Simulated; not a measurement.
## Cd7Se8 (charge −2): geometry relaxation (part 3 of 3)

Cd7Se8 (defect cell, 15 atoms in the cell, total charge −2); DFT PBE, scalar-relativistic, plane waves, PAW, no spin polarisation; cutoff 420 eV, 4×4×4 k-mesh, Gaussian smearing of 0.05 eV. The structure derives from an entry of the Crystallography Open Database. It belongs to a series of runs on one base structure; here: Cd vacancy after atom 4 has jumped, atoms relaxed.

Geometry of the input (Å; fractional positions):
```
2.1919  -3.7965  7.1529
2.1919  -3.7965  -7.1529
4.3838  7.5930  0.0000
Cd 0.6665  0.6669  0.3333
Cd 0.1665  0.1669  0.8333
Cd 0.6665  0.6669  0.8333
Cd 0.1665  0.1669  0.3333
Cd 0.0831  0.5835  0.1667
Cd 0.5831  0.0835  0.6667
Cd 0.0831  0.5835  0.6667
Se 0.8544  0.4790  0.3333
Se 0.3544  0.9790  0.3333
Se 0.8544  0.4790  0.8333
Se 0.3544  0.9790  0.8333
Se 0.7710  0.8956  0.1667
Se 0.2710  0.3956  0.1667
Se 0.7710  0.8956  0.6667
Se 0.2710  0.3956  0.6667
```

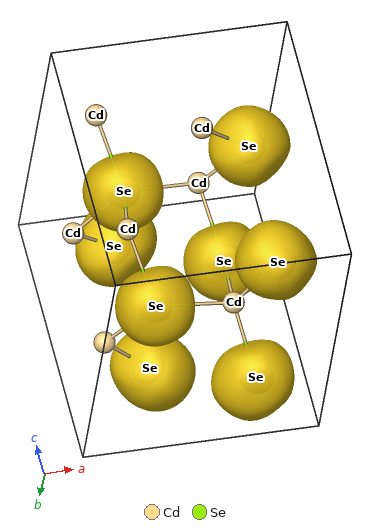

*Isosurface of the electron localisation function at 0.65 (yellow), seen at an oblique angle. Only the valence region is drawn (cores and ρ < 0.01 e/Å³ removed). Sticks mark near contacts. The outline is the calculation cell.*

Values along some short contacts: Cd–Se (2.64 Å): the ELF is about 0.40 at the midpoint. Cd–Se (2.71 Å): the ELF peaks at about 0.80 in the valence shell of Se, 0.8 Å from its nucleus, and drops to about 0.15 between the two atoms.

The PBE relaxation behind this (15 atoms in its input) needed 6 min of wall time on 4 threads of Arm Neoverse V1, with a peak memory of 2.5 GiB. Launch command: `dft run input.yaml --threads 4 --pin off --max-ram 9216MiB --backend cpu --events-out ev --progress --plain --runs-dir out`. The host was shared, so the time is rough. The program was a development build.
